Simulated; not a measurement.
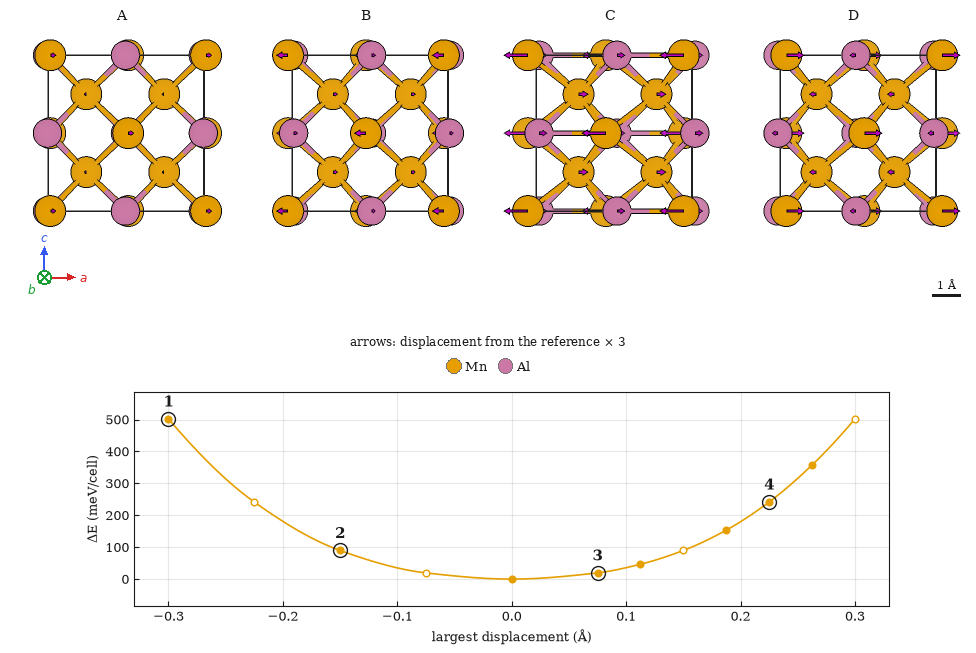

Crystalline Mn$_{3}$Al (Fm-3m): a normal mode at the zone centre (one arbitrary combination within a set of 3 degenerate modes) is frozen in with the cell fixed, the amplitude being the largest displacement of an atom. The frames are shuffled; the numbered points of the plot belong to them. Hollow markers are points alike by symmetry, not computed again. A ball-and-stick model of the conventional cell (4 times the calculation's cell), seen along the b axis. Purple arrows: displacements from the reference. Lengths and directions refer to the drawn axes.

Level of theory: DFT PBEsol, scalar-relativistic, plane waves, PAW. (plane-wave cutoff 420 eV; k-point mesh 14 × 14 × 14; occupations gaussian; smearing width 0.15 eV; collinear spin). Energies (free energies at the smearing named) are counted from the relaxed crystal.

Match the frames to the points.

Point 1 is frame C (the amplitude −0.30 Å, 502 meV/cell); 2 is frame B (the amplitude −0.15 Å, 90 meV/cell); 3 is frame A (the amplitude 0.075 Å, 19 meV/cell); 4 is frame D (the amplitude 0.225 Å, 242 meV/cell). The harmonic wavenumber of the mode is 152 cm⁻¹, a stable vibration. The lowest computed point lies at the amplitude 0.00 Å (0 meV/cell). The end points stand at 502 meV/cell (−0.30 Å) and 502 meV/cell (0.30 Å). The well is symmetric. At the highest point the shortest interatomic distance is 2.24 Å, against 2.46 Å in the reference.

Wall-clock times, where recorded: PBEsol single point (8 runs, 4 atoms), 18 to 90 s each; PBEsol phonon run, 3.5 min. They ran on 2 threads of Arm Neoverse V1. Launch command: `dft run input.yaml --threads 2 --pin off --max-ram 5120MiB --backend cpu --events-out ev --progress --plain --runs-dir out`. This isn't a like-for-like benchmark. The hosts were shared, so the times are rough. The program was a development build.
